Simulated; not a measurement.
**Hf$_{3}$N$_{2}$: a failed or faulty run and its cure**

System: Hf$_{3}$N$_{2}$ (P1, 5 atoms in the cell).
Method of run A: DFT r2SCAN, scalar-relativistic, plane waves, PAW, no spin polarisation.

The structure derives from a Materials Project entry. The run did not end well. Text and figures count atoms from 1; the logs count them from 0 in places.

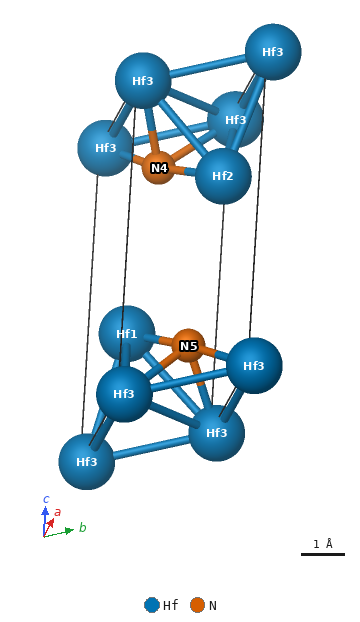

Figure 1. The input geometry (ball-and-stick view of the cell of the calculation, set on other vectors, seen at an oblique angle; atoms are numbered from 1 in the order of the input). An atom can appear more than once, as a periodic image. Near neighbours in the periodic cell (some may lie outside the picture): Hf has 12 Hf at 3.05 to 3.27 Å and 3 N at 2.12 to 2.30 Å; Hf has 12 Hf at 3.05 to 3.27 Å and 6 N at 2.10 to 2.47 Å; N has 6 Hf at 2.10 to 2.47 Å.

**Input, run A**
```yaml
crystal:
  lattice:
    - [1.5994260774, 0.9234290764, 7.7548432223]
    - [-1.5994260774, 0.9234290764, 7.7548432223]
    - [0.0, -1.8468581527, 7.7548432223]
  atoms:
    - { symbol: Hf, position: [0.8146445102, 0.7585954999, 0.7594063075] }
    - { symbol: Hf, position: [0.236702977, 0.2033403238, 0.2264409999] }
    - { symbol: Hf, position: [0.0506804605, -0.0122052793, -0.0472154096] }
    - { symbol: "N", position: [0.5762128094, 0.6151254038, 0.6277859628] }
    - { symbol: "N", position: [0.407116859, 0.4117109835, 0.3654087977] }
basis:
  ecutwfc: 500
kpoints:
  mp_grid: { grid: [6, 6, 6] }
hamiltonian:
  xc: r2scan
scf:
  occupations: { method: gaussian, width: 0.1 }
output:
  forces: true
  stress: true
  eigenvalues: true
relax:
  adjacent_minimum: "off"
  f_tol: 0.005
  max_steps: 1
  cell: { stress_tol: 0.05 }
```

Launched with:
```bash
dft run input.yaml --threads 1 --pin off --max-ram 2560MiB --backend cpu --events-out ev --progress --plain --runs-dir out
```

Hardware: 1 thread of Oxide Virtual Turin-like (Zen 5), 32 GiB of memory available, shared host.

**Output, shortened to warnings, some set-up lines, iterations and results (run A)**
```
Error: variable-cell relaxation did not converge after 1 steps: max|allowed force component| = 2.19e0 eV/Å (threshold 5.0e-3), largest principal stress residual = 9.21e0 GPa on the free part of the cell (threshold 5.0e-2). Raise `relax.max_steps` over both its present limit and 1, loosen the thresholds, or start from a cell closer to the target (`relax.cell.p_target` or …
Basis set: ecut = 500 eV, 1733 PW (Γ), FFT grids on a1−a3, a2−a3, a3, exchange–correlation on 96×96×240 points (64 copies of the dense FFT grid, shifted against one another)
Symmetry: 1 space group operations
k-points: 112 of 216 (time reversal used)
Initial density: superposition of atomic densities (neutral atoms: chi_scale 0, normalization atom), corrected by the library's trained network
[...]
SCF iter   1: F=—  HF=-47976.119428 eV  |F-HF|=—  |Δ(HF+E_count)|=         —  Δρ=1.28e-2  dr2=2.64e-1  dr2_τ=2.84e-1  ethr=1.77e-3  ⟨swp⟩=4.7  Hψ=17552  notcnv=0  defer=44
SCF iter   2: F=—  HF=-47976.221611 eV  |F-HF|=—  |Δ(HF+E_count)|=   1.02e-1  Δρ=8.12e-3  dr2=1.20e-1  dr2_τ=3.42e-3  ethr=3.00e-4  ⟨swp⟩=2.0  Hψ=11040  notcnv=0  defer=384
SCF iter   3: F=—  HF=-47976.216507 eV  |F-HF|=—  |Δ(HF+E_count)|=   5.10e-3  Δρ=5.29e-3  dr2=5.83e-2  dr2_τ=9.97e-4  ethr=1.37e-4  ⟨swp⟩=2.0  Hψ=8398  notcnv=0  defer=384
SCF iter   4: F=—  HF=-47976.214626 eV  |F-HF|=—  |Δ(HF+E_count)|=   1.88e-3  Δρ=1.46e-3  dr2=4.23e-3  dr2_τ=8.17e-5  ethr=6.62e-5  ⟨swp⟩=2.0  Hψ=6650  notcnv=0  defer=384
SCF iter   5: F=—  HF=-47976.214293 eV  |F-HF|=—  |Δ(HF+E_count)|=   3.32e-4  Δρ=6.40e-4  dr2=6.04e-4  dr2_τ=5.22e-5  ethr=4.81e-6  ⟨swp⟩=2.0  Hψ=8953  notcnv=0  defer=384
[... 8 lines ...]
SCF iter  14: F=—  HF=-47976.214067 eV  |F-HF|=—  |Δ(HF+E_count)|=  3.64e-11  Δρ=4.31e-7  dr2=2.72e-10  dr2_τ=1.36e-11  ethr=1.00e-12  ⟨swp⟩=2.0  Hψ=10487  notcnv=0  defer=384
SCF iter  15: F=—  HF=-47976.214067 eV  |F-HF|=—  |Δ(HF+E_count)|=  4.37e-11  Δρ=1.92e-7  dr2=5.68e-11  dr2_τ=2.20e-12  ethr=1.00e-12  ⟨swp⟩=2.5  Hψ=10209  notcnv=0  defer=384
SCF iter  16: F=-47976.214067 eV  HF=-47976.214067 eV  |F-HF|=2.91e-11  |Δ(HF+E_count)|=  2.18e-11  Δρ=8.81e-8  dr2=1.40e-11  dr2_τ=3.00e-13  ethr=1.00e-12  ⟨swp⟩=9.0  …
SCF 1 converged in 16 iterations: F = -47976.214067 eV  dr2 = 1.40e-11
relax step   1: F+E_penalty+E_count = -47976.21406686 eV  Δ(F+E_penalty+E_count) = +0.000e0 eV  max|allowed force component| = 2.187e0 eV/Å  Δτ_max = 0.0000 Å  P = +5.739 GPa …
Step failed. What follows is not a result of the run: it is the report of the last solve that finished, which converged after 16 SCF iterations.
Free energy (F): -47976.214067 eV
Harris-Foulkes:  -47976.214067 eV  (|F-HF|=2.91e-11)
Internal energy: -47976.203632 eV  (E = F + TS)
E sigma→0 (E₀):  -47976.208850 eV
Entropy (-TS):   -0.010434 eV (-2.087 meV/atom)
Fermi energy:    22.046848 eV
--- Per-component energies (eV) ---
  E_band       = 325.152258
  E_kinetic    = 1542.118977
  E_local      = -14759.165895  (includes V_loc(G=0)·N_el)
  E_nonlocal   = -3654.368412
  E_hartree    = 6987.779284
  E_xc         = -973.481035
  E_vxc        = -1054.507599  (∫ρ·V_xc dr)
  E_paw        = -21115.120912  (= ΣΔE_a)
  E_vpaw       = 4222.568384  (= ΣTr[D̂ρ^β])
  E_aug_tail   = 0.000032  (compensation charges beyond the density's cutoff)
  E_vtau       = 52.948193  (kinetic-family band-sum trace: ∫τ·v_τ [+ j·A + Jᵃ·Aᵃ] dr)
  E_ewald      = -16004.871109
  E_core_change = 0.905436  (= ΣΔE_core)
  E_smearing   = -0.010434  (= −TS)
  E_closure    = 0.000000  (closes the sum)
  Σ components = -47976.214067   (vs F -47976.214067, Δ=0.00e0)
--- Forces (eV/Å), atoms counted from 1 ---
  atom   1  Hf    -0.74885733    -0.00071151     0.65930953
  atom   2  Hf    -0.73872665    -0.09052976    -1.10395486
  atom   3  Hf    -1.72246041    -1.29730429     1.59230496
  atom   4  N      2.18674088     1.48086732     0.72792948
  atom   5  N      1.02330869    -0.09232186    -1.87560212
  max |Σ_I F_I| component: 1.30e-5 eV/Å
--- Stress (GPa, compression-positive) ---
        6.849000       0.971071      -2.231477
        0.971072       6.483617      -1.810764
       -2.231477      -1.810764       3.883628
  P = ⅓ Tr σ = 5.7387 GPa (57.387 kbar)
End of that report.
Error: variable-cell relaxation did not converge after 1 steps: max|allowed force component| = 2.19e0 eV/Å (threshold 5.0e-3), largest principal stress residual = 9.21e0 GPa on the free part of the cell (threshold 5.0e-2). Raise `relax.max_steps` over both its present limit and 1, loosen the …
```

### Diagnose this run and give a change of the input that cures it.

The run did not converge: “variable-cell relaxation did not converge after 1 steps: max|allowed force component| = 2.19e0 eV/Å (threshold 5.0e-3), largest principal stress residual = 9.21e0 GPa on the free part of the cell (threshold 5.0e-2). Raise `relax.max_steps` over both its present limit and 1, loosen the thresholds, or start from a cell closer to the target (`relax.cell.p_target` or `relax.cell.sigma_target`) …” Its last values aren't those of a finished run.

A run of the same system that converges differs from this input as follows (lines with − go, lines with + come):
```diff
-  max_steps: 1
+  max_steps: 100
```

**Output, shortened to warnings, some set-up lines, iterations and results (run B)**
```
Basis set: ecut = 500 eV, 1733 PW (Γ), FFT grids on a1−a3, a2−a3, a3, exchange–correlation on 96×96×240 points (64 copies of the dense FFT grid, shifted against one another)
Symmetry: 1 space group operations
k-points: 112 of 216 (time reversal used)
Initial density: superposition of atomic densities (neutral atoms: chi_scale 0, normalization atom), corrected by the library's trained network
[...]
SCF iter   1: F=—  HF=-47976.119428 eV  |F-HF|=—  |Δ(HF+E_count)|=         —  Δρ=1.28e-2  dr2=2.64e-1  dr2_τ=2.84e-1  ethr=1.77e-3  ⟨swp⟩=4.7  Hψ=17552  notcnv=0  defer=44
SCF iter   2: F=—  HF=-47976.221611 eV  |F-HF|=—  |Δ(HF+E_count)|=   1.02e-1  Δρ=8.12e-3  dr2=1.20e-1  dr2_τ=3.42e-3  ethr=3.00e-4  ⟨swp⟩=2.0  Hψ=11040  notcnv=0  defer=384
SCF iter   3: F=—  HF=-47976.216507 eV  |F-HF|=—  |Δ(HF+E_count)|=   5.10e-3  Δρ=5.29e-3  dr2=5.83e-2  dr2_τ=9.97e-4  ethr=1.37e-4  ⟨swp⟩=2.0  Hψ=8398  notcnv=0  defer=384
SCF iter   4: F=—  HF=-47976.214626 eV  |F-HF|=—  |Δ(HF+E_count)|=   1.88e-3  Δρ=1.46e-3  dr2=4.23e-3  dr2_τ=8.17e-5  ethr=6.62e-5  ⟨swp⟩=2.0  Hψ=6650  notcnv=0  defer=384
SCF iter   5: F=—  HF=-47976.214293 eV  |F-HF|=—  |Δ(HF+E_count)|=   3.32e-4  Δρ=6.40e-4  dr2=6.04e-4  dr2_τ=5.22e-5  ethr=4.81e-6  ⟨swp⟩=2.0  Hψ=8953  notcnv=0  defer=384
[... 78 lines ...]
SCF iter   4: F=—  HF=-47976.856875 eV  |F-HF|=—  |Δ(HF+E_count)|=   1.54e-9  Δρ=6.11e-7  dr2=4.48e-10  dr2_τ=3.85e-11  ethr=1.00e-12  ⟨swp⟩=2.0  Hψ=10872  notcnv=0
SCF iter   5: F=—  HF=-47976.856875 eV  |F-HF|=—  |Δ(HF+E_count)|=  4.00e-10  Δρ=2.86e-7  dr2=1.32e-10  dr2_τ=9.04e-12  ethr=1.00e-12  ⟨swp⟩=1.0  Hψ=5939  notcnv=0
SCF iter   6: F=-47976.856875 eV  HF=-47976.856875 eV  |F-HF|=7.28e-12  |Δ(HF+E_count)|=  5.82e-11  Δρ=9.38e-8  dr2=1.51e-11  dr2_τ=6.34e-13  ethr=1.00e-12  ⟨swp⟩=4.4  …
SCF 8 converged in 6 iterations: F = -47976.856875 eV  dr2 = 1.51e-11
relax step   8: F+E_penalty+E_count = -47976.85687517 eV  Δ(F+E_penalty+E_count) = -1.202e-4 eV  max|allowed force component| = 6.516e-4 eV/Å  Δτ_max = 0.0000 Å  P = -0.001 …
basis re-selected at this cell: Δ(F+E_penalty+E_count) = -1.202e-4 eV, ΔP = -0.001 GPa vs the last step (what re-selecting the basis moved, of the pressure what is left beyond the Pulay correction that the steps carried, after the strain that the cell walked since its last selection, with what the …
SCF converged after 6 iterations
Free energy (F): -47976.856875 eV
Harris-Foulkes:  -47976.856875 eV  (|F-HF|=7.28e-12)
Internal energy: -47976.847826 eV  (E = F + TS)
E sigma→0 (E₀):  -47976.852350 eV
Entropy (-TS):   -0.009049 eV (-1.810 meV/atom)
Fermi energy:    21.905016 eV
--- Per-component energies (eV) ---
  E_band       = 306.449958
  E_kinetic    = 1536.868102
  E_local      = -14713.140352  (includes V_loc(G=0)·N_el)
  E_nonlocal   = -3655.143644
  E_hartree    = 6956.506544
  E_xc         = -972.438968
  E_vxc        = -1052.596275  (∫ρ·V_xc dr)
  E_paw        = -21113.953800  (= ΣΔE_a)
  E_vpaw       = 4224.800082  (= ΣTr[D̂ρ^β])
  E_aug_tail   = 0.000030  (compensation charges beyond the density's cutoff)
  E_vtau       = 52.648845  (kinetic-family band-sum trace: ∫τ·v_τ [+ j·A + Jᵃ·Aᵃ] dr)
  E_ewald      = -16016.451175
  E_core_change = 0.905436  (= ΣΔE_core)
  E_smearing   = -0.009049  (= −TS)
  E_closure    = -0.000000  (closes the sum)
  Σ components = -47976.856875   (vs F -47976.856875, Δ=0.00e0)
--- Forces (eV/Å), atoms counted from 1 ---
  atom   1  Hf     0.00000206    -0.00004878     0.00015934
  atom   2  Hf     0.00000350     0.00003537    -0.00019733
  atom   3  Hf    -0.00002205     0.00002346     0.00004180
  atom   4  N      0.00000959     0.00000694    -0.00065195
  atom   5  N      0.00000557    -0.00000795     0.00064617
  max |Σ_I F_I| component: 9.04e-6 eV/Å
--- Stress (GPa, compression-positive) ---
        0.003113       0.000166      -0.000131
        0.000166       0.003062      -0.000372
       -0.000131      -0.000373      -0.009443
  P = ⅓ Tr σ = -0.0011 GPa (-0.011 kbar)
--- Relaxed structure (7 steps of the walk, 7 accepted, 1 SCFs on fresh bases) ---
  F+E_penalty+E_count = -47976.85687517 eV   max|allowed force component| = 6.516e-4 eV/Å   (the final SCF, on the basis selected at the relaxed cell)
  cell:  # Å, volume = 69.2577 Å³
    - [1.604362731283912, 0.9262844634768971, 7.767360492183653]
    - [-1.6043582417432132, 0.9262858991562603, 7.767359395264438]
[...]
```

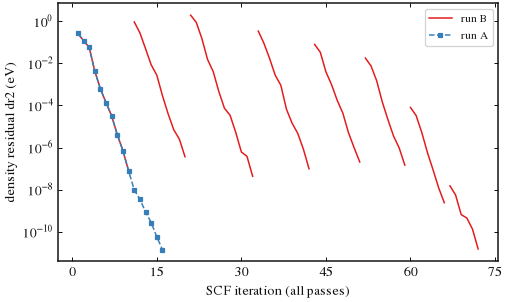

Figure 2. Convergence of the two runs: density residual dr2 against the SCF iteration. A break in a curve parts two SCF passes. Run B takes 72 iterations in all, and run A stops after 16.

**The two runs side by side**

```tsv
quantity	run A	run B
outcome	not converged	converged
free energy per atom (eV)	–	−9595.3714
gap on the mesh (eV)	–	0.00
pressure (GPa)	–	0.00
volume per atom (Å³)	–	13.85
largest force (eV/Å)	–	0.001
SCF iterations	–	72
irreducible k-points	–	112
wall time (shared host)	86 s	11 min
```

Notes on run B: Spin–orbit coupling is left out, which matters for Hf.
